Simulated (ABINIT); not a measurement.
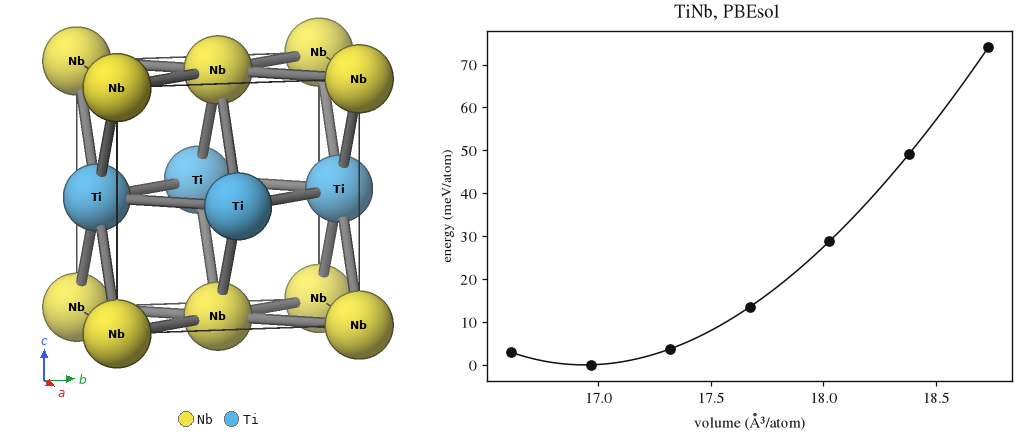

The figure shows the energy against volume for TiNb, space group Cmmm (No. 65). The conventional cell is drawn beside the plot.

Structure:
```
CELL_PARAMETERS angstrom
1.64100 -2.31805 0.00000
1.64100 2.31805 0.00000
0.00000 0.00000 4.64595
ATOMIC_POSITIONS crystal
Nb 0.00000 0.00000 0.00000
Ti 0.50000 0.50000 0.50000
```

Computed with ABINIT 10.8.3: plane-wave DFT, no spin polarisation; energies at scaled volumes of the given cell, shape and fractions fixed, counted from the fit's minimum, third-order Birch-Murnaghan fit. Level: PBEsol.

```json
{"setting": "k mesh", "value": "10×10×6"}
{"setting": "occupations", "value": "Fermi–Dirac"}
{"setting": "smearing width", "value": "0.05 eV"}
{"setting": "potentials", "value": "PseudoDojo NC SR PBEsol v0.4.1 standard"}
{"setting": "wave cutoff", "value": "1143 eV"}
```

This calculation gives: equilibrium volume 16.94 Å³/atom and bulk modulus 145 GPa.

Now Nb is replaced by Mo on all its sites, which gives TiMo in the same structure. How do these quantities change?

The equilibrium volume falls from 16.94 to 15.41 Å³/atom (−9.0 %) and the bulk modulus rises from 145 to 188 GPa (+30 %).

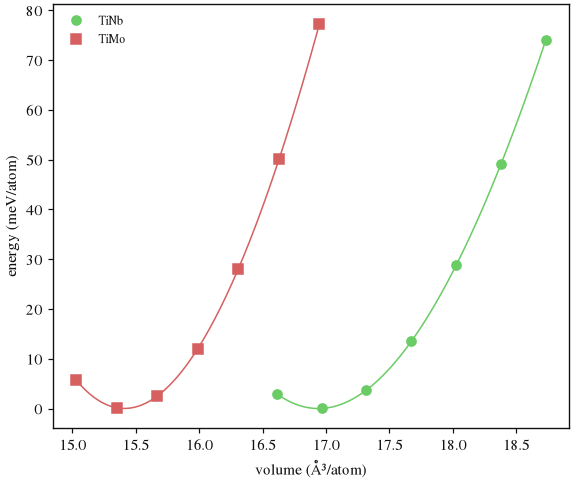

The two results together.

For both, limits of the calculation: pressures at fixed basis lie under the slope of the energies; the atomic fractions, and in a volume scan the shape, are frozen while scaling, which makes layered, chain and framework solids too stiff.

V0 and the bulk modulus come from third-order Birch–Murnaghan fits.

Time and hardware: of two timed runs behind this (PBEsol equation of state; inputs of 2 atoms), the shorter took 25 min of wall time and the longer 30 min, on one thread of Arm Neoverse V1. Launch command: `abinit run.abi > log 2>&1`. The hosts were shared with other jobs.
